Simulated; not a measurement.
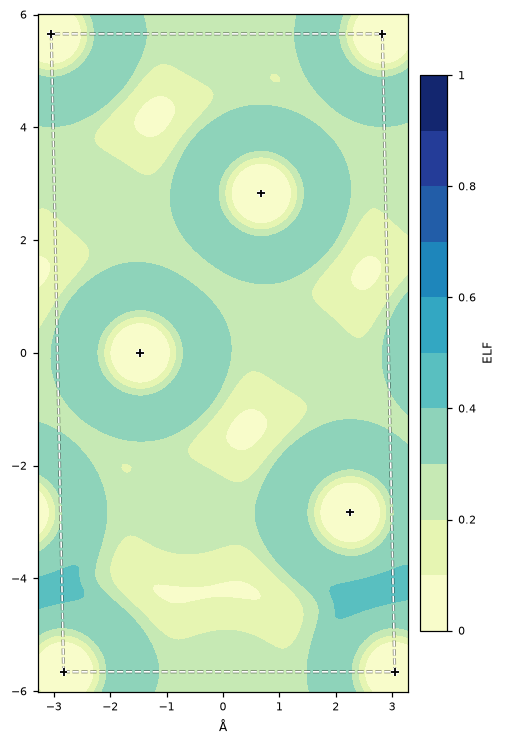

The ELF on a plane through atoms (crosses mark nuclei in the plane).

Method: DFT LDA, scalar-relativistic, plane waves, PAW.

Candidates:
A. SnO, a = 5.35 Å, b = 5.35 Å, c = 5.35 Å, α = 90.00°, β = 90.00°, γ = 90.00°. Space group F-43m; a generated structure, not necessarily the stable one; changed on purpose from its base cell (volume × 1.000 of the coarse rest volume).
B. Sn, a = 5.87 Å, b = 3.45 Å, c = 11.31 Å, α = 90.00°, β = 91.11°, γ = 90.00°. Space group C2/m; a cell that goes back to a database of computed crystals (as listed there, or changed since), not necessarily the ambient phase; not relaxed (largest force 0.5 eV/Å); computed pressure about −4 GPa in this cell.

Question: Which candidate gave the map?

Answer: Candidate B: Sn on the (010) plane of the conventional cell, which holds Sn. Sn–Sn (2.94 Å): the ELF is about 0.50 at the midpoint.

Run times: of two timed runs behind this (LDA single point; inputs of 2 to 4 atoms), the shorter took 1.1 s of wall time and the longer 62 s, on 2 to 4 threads of Intel Xeon at 2.7 GHz. The hosts were shared, and the program was a development build.
